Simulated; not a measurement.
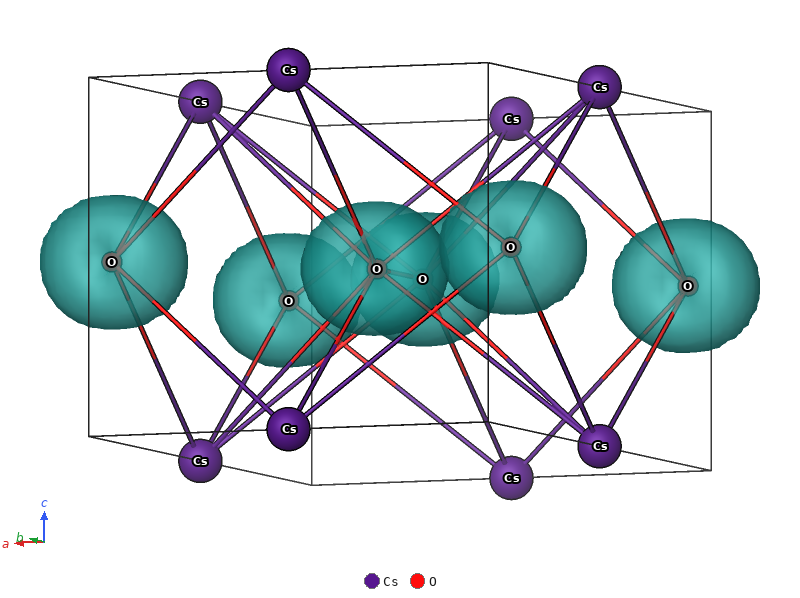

Figure 1: CsO2. Isosurface of the spin density (up minus down) at +0.08 e/Å³ (teal), seen at an oblique angle. Sticks mark near contacts.

Space group Cmmm; a cell that goes back to a database of computed crystals (as listed there, or changed since), not necessarily the ambient phase; not relaxed (largest force 0.5 eV/Å); spin-polarised.

Theory: DFT PBEsol, scalar-relativistic, plane waves, PAW.

The density is the valence pseudo-density of a PAW calculation; it isn't the true density close to the nuclei.

```
CELL_PARAMETERS angstrom
4.79374 0.00000 0.00000
0.00000 6.53851 0.00000
0.00000 0.00000 4.00771
ATOMIC_POSITIONS crystal
Cs 0.00000 0.50000 0.00000
Cs 0.50000 0.00000 0.00000
O 0.00000 0.89692 0.50000
O 0.50000 0.39692 0.50000
O 0.00000 0.10308 0.50000
O 0.50000 0.60308 0.50000
```

**Where is the spin, and how is it ordered?**

The largest spin moments sit on O: +0.3 μB (×4) in one cell of 6 atoms: parallel moments (a ferromagnetic arrangement) in this solution. The cell of the calculation (3 atoms) carries 1.0 μB of net spin moment.

The PBEsol single point behind this (3 atoms in its input) needed 35 s of wall time on one thread of Intel Xeon Platinum 8581C (Emerald Rapids), with a peak memory of 0.68 GiB. The host was shared, so the time is rough. The program was a development build.
